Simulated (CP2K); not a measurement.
# A series of single points on TiH₂

System: TiH₂ (3 atoms in the cell).
Method: Kohn-Sham DFT of a periodic cell, PBE, GTH-PBE with UZH-TZVP basis, no spin polarisation (CP2K 2026.2).

The 6 runs differ only in the geometry, by an even scaling of the cell at fixed fractional positions. The structure derives from an entry of the Crystallography Open Database.

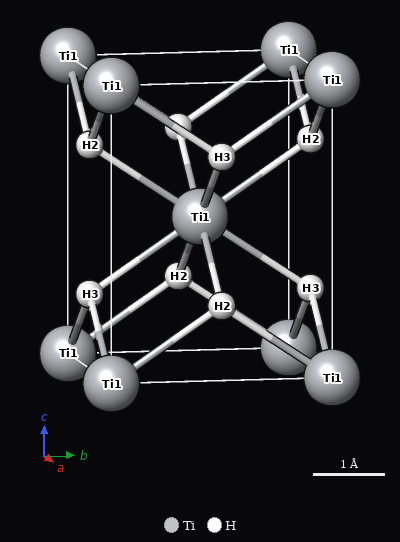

Figure 1. The structure of run 4 (ball-and-stick view of the cell 2 times as large as that of the calculation, set on its symmetry axes, seen slightly off an axis; atoms are numbered from 1 in the order of the input).

## Input of run 4
```
&GLOBAL
  PROJECT tih2_eos
  RUN_TYPE ENERGY_FORCE
  PRINT_LEVEL LOW
&END GLOBAL
&FORCE_EVAL
  METHOD QS
  STRESS_TENSOR ANALYTICAL
  &DFT
    BASIS_SET_FILE_NAME BASIS_MOLOPT_UZH
    POTENTIAL_FILE_NAME POTENTIAL_UZH
    WFN_RESTART_FILE_NAME previous-RESTART.kp
    &MGRID
      CUTOFF 550
      REL_CUTOFF 60
      NGRIDS 5
    &END MGRID
    &QS
      METHOD GPW
      EPS_DEFAULT 1.0E-10
    &END QS
    &KPOINTS
      SCHEME MONKHORST-PACK 12 12 12
      GAMMA_CENTERED T
      SYMMETRY T
      SYMMETRY_BACKEND SPGLIB
    &END KPOINTS
    &SCF
      SCF_GUESS RESTART
      EPS_SCF 1.0E-6
      MAX_SCF 100
      ADDED_MOS 15
      CHOLESKY OFF
      EPS_EIGVAL 1.0E-7
      &DIAGONALIZATION ON
        ALGORITHM STANDARD
      &END DIAGONALIZATION
      &MIXING ON
        METHOD BROYDEN_MIXING
        ALPHA 0.4
        BETA 1.5
        NBUFFER 8
      &END MIXING
      &SMEAR ON
        METHOD FERMI_DIRAC
        ELECTRONIC_TEMPERATURE [K] 580.226
      &END SMEAR
    &END SCF
    &XC
      &XC_FUNCTIONAL
        &GGA_X_PBE
        &END GGA_X_PBE
        &GGA_C_PBE
        &END GGA_C_PBE
      &END XC_FUNCTIONAL
    &END XC
    &PRINT
      &KPOINTS ON
      &END KPOINTS
      &MULLIKEN ON
      &END MULLIKEN
      &MO ON
        ENERGIES T
        OCCUPATION_NUMBERS T
        &EACH
          QS_SCF 0
        &END EACH
        ADD_LAST NUMERIC
      &END MO
    &END PRINT
  &END DFT
  &SUBSYS
    &CELL
      A 3.1269283561 0.0000000000 0.0000000000
      B -0.1768686410 3.1219222328 0.0000000000
      C -1.4750298576 -1.5609611164 2.2727446526
      PERIODIC XYZ
    &END CELL
    &COORD
      Ti  0.0000000000 0.0000000000 0.0000000000
      H   -0.0884343205 1.5609611164 1.1363723263
      H   1.5634641780 0.0000000000 1.1363723263
    &END COORD
    &KIND Ti
      BASIS_SET TZVP-MOLOPT-PBE-GTH-q12
      POTENTIAL GTH-PBE-q12
    &END KIND
    &KIND H
      BASIS_SET TZVP-MOLOPT-PBE-GTH-q1
      POTENTIAL GTH-PBE-q1
    &END KIND
    &PRINT
      &ATOMIC_COORDINATES ON
      &END ATOMIC_COORDINATES
      &CELL ON
      &END CELL
    &END PRINT
  &END SUBSYS
  &PRINT
    &FORCES ON
    &END FORCES
    &STRESS_TENSOR ON
    &END STRESS_TENSOR
  &END PRINT
&END FORCE_EVAL
```

Command:
```bash
OMP_NUM_THREADS=1 cp2k.psmp -i tih2_eos.inp -o tih2_eos.out
```

Lattice vectors (Å) and fractional positions of run 4:
```
   3.126928    0.000000    0.000000
  -0.176869    3.121922    0.000000
  -1.475030   -1.560961    2.272745
Ti  0.000000  0.000000  0.000000
H   0.250000  0.750000  0.500000
H   0.750000  0.250000  0.500000
```

Run 3 differs from it as follows:
```diff
-      A 3.1269283561 0.0000000000 0.0000000000
-      B -0.1768686410 3.1219222328 0.0000000000
-      C -1.4750298576 -1.5609611164 2.2727446526
+      A 3.0855072093 0.0000000000 0.0000000000
+      B -0.1745257341 3.0805674001 0.0000000000
+      C -1.4554907376 -1.5402837001 2.2426385296
-      H   -0.0884343205 1.5609611164 1.1363723263
-      H   1.5634641780 0.0000000000 1.1363723263
+      H   -0.0872628670 1.5402837000 1.1213192648
+      H   1.5427536047 -0.0000000000 1.1213192648
```

## Results, with one run withheld

| run | volume per atom (Å³) | free energy per atom, from the lowest run given (meV) | pressure (GPa) |
| --- | --- | --- | --- |
| 1 | 6.815 | 9.28 | 9.15 |
| 2 | 6.961 | 2.63 | 5.59 |
| 3 | 7.106 | ? | ? |
| 4 | 7.396 | 0.00 | −3.21 |
| 5 | 7.541 | 4.01 | −5.60 |
| 6 | 7.686 | 10.07 | −7.77 |

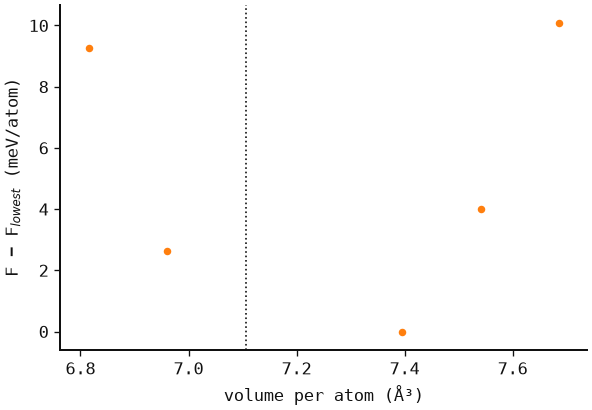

Figure 2. Free energy per atom of the runs given; the dotted line marks run 3.

Estimate the energy of run 3 from the others.

A cubic polynomial in V^(−2/3) (the Birch–Murnaghan form), fitted to the 5 runs given, misses them by at most 0.01 meV per atom. With x = V^(−2/3) − 0.26655 Å⁻², it reads F = −1.6448 − 218.1 x + 99677 x² − 38236 x³ (meV per atom). At run 3 it gives −0.92 meV per atom, and the run itself gives −0.94. The slope of the fit gives a pressure −dF/dV of 2.35 GPa there, and the run prints 2.36 GPa. The fit has its minimum at 7.222 Å³ per atom, where V d²F/dV² gives 141 GPa. Cell shape and fractional positions are held, so this is the stiffness under even scaling; the relaxed bulk modulus wasn't computed.

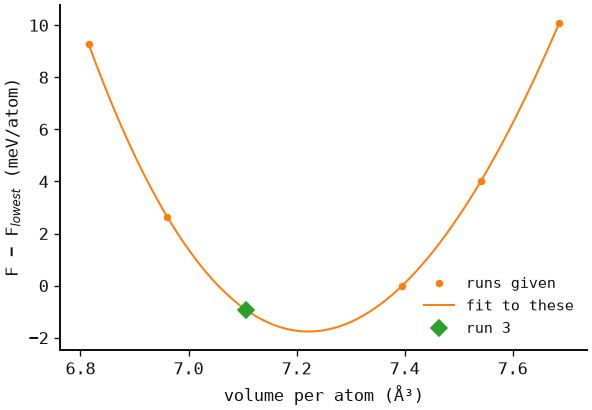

Figure 3. The fit and the withheld run.

## Some lines of the output (run 3)
```
[...]
  Step     Update method      Time    Convergence         Total energy    Change
  Fermi energy:                                                 0.37112050622463
  Total energy:                                               -59.28558070159472
  Total energy (extrapolated to T->0):                        -59.28538269962480
 MO| E(Fermi):            0.371121 a.u.         10.098703 eV
 MO| Band gap:            0.117814 a.u.          3.205882 eV
 MO| Band gap:            0.105360 a.u.          2.866993 eV
 MO| Band gap:            0.132576 a.u.          3.607574 eV
 MO| Band gap:            0.170163 a.u.          4.630381 eV
 MO| Band gap:            0.185399 a.u.          5.044950 eV
 MO| Band gap:            0.143810 a.u.          3.913259 eV
 MO| Band gap:            0.157147 a.u.          4.276180 eV
 MO| Band gap:            0.133435 a.u.          3.630939 eV
 MO| Band gap:            0.156773 a.u.          4.266001 eV
```

Run times: 6 timed runs behind this (PBE single point; inputs of 3 atoms) took 1.8 to 3 min of wall time each (median 2.7 min), on one thread of Arm Neoverse V1. The hosts were shared with other jobs.
